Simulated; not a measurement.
# What a change does: single-point calculation on BaTiO3

System: BaTiO3 (5 atoms in the cell).
Method of run 1: DFT PBE, scalar-relativistic, plane waves, PAW, no spin polarisation.

The structure derives from an entry of the Crystallography Open Database. Text and figures count atoms from 1; the logs count them from 0 in places.

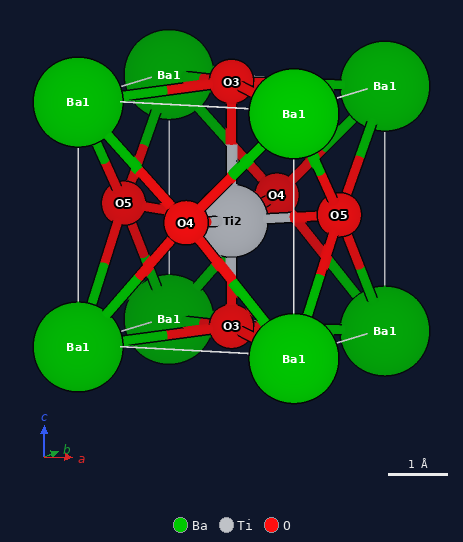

Fig. 1: The input geometry (ball-and-stick view of the cell of the calculation, seen slightly off an axis; atoms are numbered from 1 in the order of the input).

### Input file, run 1
```yaml
crystal:
  lattice:
    - [3.985256984, 0.0, 0.0]
    - [0.0, 3.985256984, 0.0]
    - [0.0, 0.0, 4.2022179547]
  atoms:
    - { symbol: Ba, position: [0.0, 0.0, -0.0106979926] }
    - { symbol: Ti, position: [0.5, 0.5, 0.4720516423] }
    - { symbol: O, position: [0.5, 0.5, 0.040879749] }
    - { symbol: O, position: [0.5, 0.0, 0.5203833006] }
    - { symbol: O, position: [0.0, 0.5, 0.5203833006] }
basis:
  ecutwfc: 420
kpoints:
  mp_grid: { grid: [8, 8, 8] }
  band_path:
    path:
      - [0.0, 0.0, 0.0]
      - [0.0, 0.5, 0.0]
      - [0.5, 0.5, 0.0]
      - [0.0, 0.0, 0.5]
      - [0.0, 0.5, 0.5]
      - [0.5, 0.5, 0.5]
    npoints: 1
hamiltonian:
  xc: pbe
scf:
  occupations: { method: gaussian, width: 0.02 }
  n_extra_bands: 5
output:
  forces: true
  stress: true
  eigenvalues: true
  write_density: true
  write_potential: true
  elf: true
  volumetric_format: npy
```

Launched with:
```bash
dft run input.yaml --threads 2 --pin off --max-ram 5120MiB --backend cpu --events-out ev --progress --plain --runs-dir out
```

Hardware: 2 threads of Intel Xeon @ 2.50GHz (Skylake/Cascade Lake), 189 GiB of memory available, shared host.

### Output, shortened to warnings, some set-up lines, iterations and results (run 1)
```
Basis set: ecut = 420 eV, 1303 PW (Γ), exchange–correlation on 54×54×60 points (8 copies of the dense FFT grid, shifted against one another)
Symmetry: 8 space group operations
k-points: 75 of 512 (time reversal used)
Initial density: superposition of atomic densities (neutral atoms: chi_scale 0, normalization atom), corrected by the library's trained network
[...]
SCF iter   1: F=—  HF=-10159.618900 eV  |F-HF|=—  |Δ(HF+E_count)|=         —  Δρ=1.53e-3  dr2=1.08e-3  ethr=1.77e-3  ⟨swp⟩=6.3  Hψ=9501  notcnv=0
SCF iter   2: F=—  HF=-10159.619265 eV  |F-HF|=—  |Δ(HF+E_count)|=   3.65e-4  Δρ=6.84e-4  dr2=2.09e-4  ethr=2.70e-6  ⟨swp⟩=2.0  Hψ=4039  notcnv=0  defer=25
SCF iter   3: F=—  HF=-10159.619458 eV  |F-HF|=—  |Δ(HF+E_count)|=   1.93e-4  Δρ=1.39e-4  dr2=1.69e-5  ethr=5.22e-7  ⟨swp⟩=2.9  Hψ=3196  notcnv=0  defer=25
SCF iter   4: F=—  HF=-10159.619149 eV  |F-HF|=—  |Δ(HF+E_count)|=   3.10e-4  Δρ=4.05e-5  dr2=1.15e-6  ethr=4.23e-8  ⟨swp⟩=2.0  Hψ=3256  notcnv=0  defer=25
SCF iter   5: F=—  HF=-10159.619149 eV  |F-HF|=—  |Δ(HF+E_count)|=   2.79e-7  Δρ=1.87e-5  dr2=1.82e-7  ethr=2.88e-9  ⟨swp⟩=2.1  Hψ=3280  notcnv=0  defer=25
SCF iter   6: F=-10159.619149 eV  HF=-10159.619149 eV  |F-HF|=2.70e-9  |Δ(HF+E_count)|=  6.22e-10  Δρ=4.89e-6  dr2=1.51e-8  ethr=2.50e-10  ⟨swp⟩=11.8  Hψ=14696  notcnv=0
SCF 1 converged in 6 iterations: F = -10159.619149 eV  dr2 = 1.51e-8
NSCF: frozen V_eff on 6 k-points
SCF converged after 6 iterations
Free energy (F): -10159.619149 eV
Harris-Foulkes:  -10159.619149 eV  (|F-HF|=2.70e-9)
Internal energy: -10159.619149 eV  (E = F + TS)
E sigma→0 (E₀):  -10159.619149 eV
Fermi energy:    10.895015 eV
--- Per-component energies (eV) ---
  E_band       = -161.651435
  E_kinetic    = 968.611040
  E_local      = -2178.307293  (includes V_loc(G=0)·N_el)
  E_nonlocal   = 203.758921
  E_hartree    = 849.391597
  E_xc         = -490.884664
  E_vxc        = -545.308483  (∫ρ·V_xc dr)
  E_paw        = -6744.632508  (= ΣΔE_a)
  E_vpaw       = -309.199300  (= ΣTr[D̂ρ^β])
  E_aug_tail   = 0.007430  (compensation charges beyond the density's cutoff)
  E_ewald      = -2767.563673
  E_smearing   = -0.000000  (= −TS)
  E_closure    = 0.000000  (closes the sum)
  Σ components = -10159.619149   (vs F -10159.619149, Δ=0.00e0)
--- Forces (eV/Å), atoms counted from 1 ---
  atom   1  Ba     0.00000000     0.00000000    -0.00045410
  atom   2  Ti    -0.00000000     0.00000000    -0.00052302
  atom   3  O     -0.00000000     0.00000000     0.00070568
  atom   4  O      0.00000000     0.00000000     0.00015017
  atom   5  O      0.00000000     0.00000000     0.00015017
  max |Σ_I F_I| component: 2.89e-5 eV/Å
--- Stress (GPa, compression-positive) ---
       -0.003847       0.000000      -0.000000
        0.000000      -0.003847       0.000000
       -0.000000       0.000000       0.001444
  P = ⅓ Tr σ = -0.0021 GPa (-0.021 kbar)
```

The input of run 2 differs as follows (lines with − go, lines with + come):
```diff
-  ecutwfc: 420
+  ecutwfc: 500
-  xc: pbe
+  xc: r2scan
-  write_density: true
-  write_potential: true
-  elf: true
-  volumetric_format: npy
```

How does run 2 compare with run 1?

The total energies belong to different methods, so their difference says nothing on which is more stable or more accurate. The gap on the mesh goes from 1.84 to 2.20 eV. The pressure goes from 0.00 to −3.21 GPa. The largest force goes from 0.001 to 0.153 eV/Å. The functional changes from PBE to r2SCAN. The SCF takes 9 iterations against 6. The plane waves at Γ go from 1303 to 1687. On the same kind of shared host run 2 took about 1.8 times as long.

### Output, shortened to warnings, some set-up lines, iterations and results (run 2)
```
Basis set: ecut = 500 eV, 1687 PW (Γ), exchange–correlation on 120×120×128 points (64 copies of the dense FFT grid, shifted against one another)
Symmetry: 8 space group operations
k-points: 75 of 512 (time reversal used)
Initial density: superposition of atomic densities (neutral atoms: chi_scale 0, normalization atom), corrected by the library's trained network
[...]
SCF iter   1: F=—  HF=-10183.720941 eV  |F-HF|=—  |Δ(HF+E_count)|=         —  Δρ=2.08e-2  dr2=3.69e-1  dr2_τ=2.36e-1  ethr=1.77e-3  ⟨swp⟩=6.3  Hψ=9590  notcnv=0
SCF iter   2: F=—  HF=-10183.818116 eV  |F-HF|=—  |Δ(HF+E_count)|=   9.72e-2  Δρ=1.14e-2  dr2=5.52e-2  dr2_τ=2.09e-2  ethr=9.22e-4  ⟨swp⟩=3.5  Hψ=4112  notcnv=0  defer=75
SCF iter   3: F=—  HF=-10183.810456 eV  |F-HF|=—  |Δ(HF+E_count)|=   7.66e-3  Δρ=3.55e-3  dr2=5.75e-3  dr2_τ=4.33e-4  ethr=1.38e-4  ⟨swp⟩=2.1  Hψ=2782  notcnv=0  defer=75
SCF iter   4: F=—  HF=-10183.809696 eV  |F-HF|=—  |Δ(HF+E_count)|=   7.60e-4  Δρ=1.49e-3  dr2=1.06e-3  dr2_τ=1.70e-4  ethr=1.44e-5  ⟨swp⟩=2.0  Hψ=3281  notcnv=0  defer=75
SCF iter   5: F=—  HF=-10183.809556 eV  |F-HF|=—  |Δ(HF+E_count)|=   1.40e-4  Δρ=3.54e-4  dr2=6.32e-5  dr2_τ=6.68e-6  ethr=2.64e-6  ⟨swp⟩=2.1  Hψ=2496  notcnv=0  defer=75
SCF iter   6: F=—  HF=-10183.809558 eV  |F-HF|=—  |Δ(HF+E_count)|=   2.52e-6  Δρ=1.64e-4  dr2=1.56e-5  dr2_τ=2.48e-6  ethr=1.58e-7  ⟨swp⟩=2.0  Hψ=2943  notcnv=0  defer=75
SCF iter   7: F=—  HF=-10183.809557 eV  |F-HF|=—  |Δ(HF+E_count)|=   1.30e-6  Δρ=5.29e-5  dr2=2.07e-6  dr2_τ=1.05e-7  ethr=3.91e-8  ⟨swp⟩=2.0  Hψ=2520  notcnv=0  defer=75
SCF iter   8: F=—  HF=-10183.809557 eV  |F-HF|=—  |Δ(HF+E_count)|=   2.12e-8  Δρ=1.84e-5  dr2=2.63e-7  dr2_τ=1.64e-8  ethr=5.18e-9  ⟨swp⟩=2.3  Hψ=2819  notcnv=0  defer=75
SCF iter   9: F=-10183.809557 eV  HF=-10183.809557 eV  |F-HF|=1.32e-8  |Δ(HF+E_count)|=   3.42e-8  Δρ=4.59e-6  dr2=1.56e-8  dr2_τ=2.47e-10  ethr=2.50e-10  ⟨swp⟩=9.4  Hψ=8387  …
SCF 1 converged in 9 iterations: F = -10183.809557 eV  dr2 = 1.56e-8
NSCF: frozen V_eff on 6 k-points
SCF converged after 9 iterations
Free energy (F): -10183.809557 eV
Harris-Foulkes:  -10183.809557 eV  (|F-HF|=1.32e-8)
Internal energy: -10183.809557 eV  (E = F + TS)
E sigma→0 (E₀):  -10183.809557 eV
Fermi energy:    10.765919 eV
--- Per-component energies (eV) ---
  E_band       = -195.645398
  E_kinetic    = 971.835455
  E_local      = -2176.156823  (includes V_loc(G=0)·N_el)
  E_nonlocal   = 199.650546
  E_hartree    = 848.262384
  E_xc         = -474.589925
  E_vxc        = -603.429604  (∫ρ·V_xc dr)
  E_paw        = -6784.971852  (= ΣΔE_a)
  E_vpaw       = -320.989056  (= ΣTr[D̂ρ^β])
  E_aug_tail   = 0.003194  (compensation charges beyond the density's cutoff)
  E_vtau       = 36.916178  (kinetic-family band-sum trace: ∫τ·v_τ [+ j·A + Jᵃ·Aᵃ] dr)
  E_ewald      = -2767.563673
  E_core_change = -0.278864  (= ΣΔE_core)
  E_smearing   = -0.000000  (= −TS)
  E_closure    = -0.000000  (closes the sum)
  Σ components = -10183.809557   (vs F -10183.809557, Δ=0.00e0)
--- Forces (eV/Å), atoms counted from 1 ---
  atom   1  Ba     0.00000000     0.00000000     0.02297765
  atom   2  Ti    -0.00000000     0.00000000    -0.07343490
  atom   3  O     -0.00000000     0.00000000     0.15312411
  atom   4  O      0.00000000     0.00000000    -0.05125277
  atom   5  O      0.00000000     0.00000000    -0.05125277
  max |Σ_I F_I| component: 1.61e-4 eV/Å
--- Stress (GPa, compression-positive) ---
       -3.149834       0.000000      -0.000000
        0.000000      -3.149834       0.000000
       -0.000000       0.000000      -3.325179
  P = ⅓ Tr σ = -3.2083 GPa (-32.083 kbar)
```

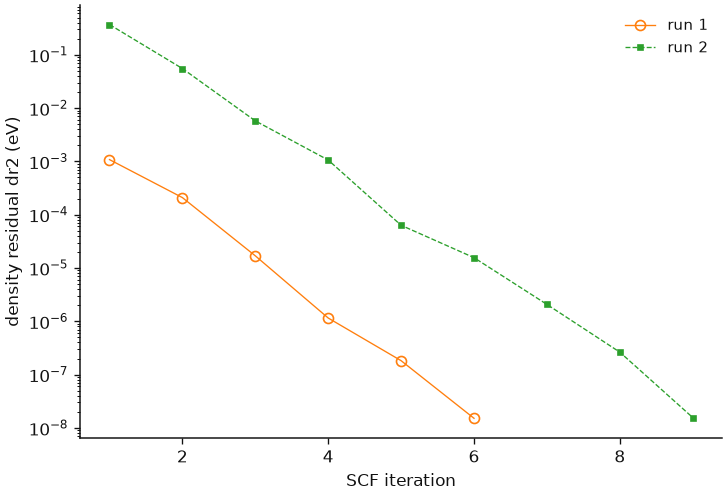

Fig. 2: Convergence of the two runs: density residual dr2 against the SCF iteration. Run 1 takes 6 iterations in all, and run 2 takes 9.

### The two runs side by side

```csv
quantity,run 1,run 2
outcome,converged,converged
free energy per atom (eV),−2031.9238,−2036.7619
gap on the mesh (eV),1.84,2.20
pressure (GPa),0.00,−3.21
largest force (eV/Å),0.001,0.153
SCF iterations,6,9
irreducible k-points,75,75
plane waves at Γ,1303,1687
wall time (shared host),22 s,40 s
```
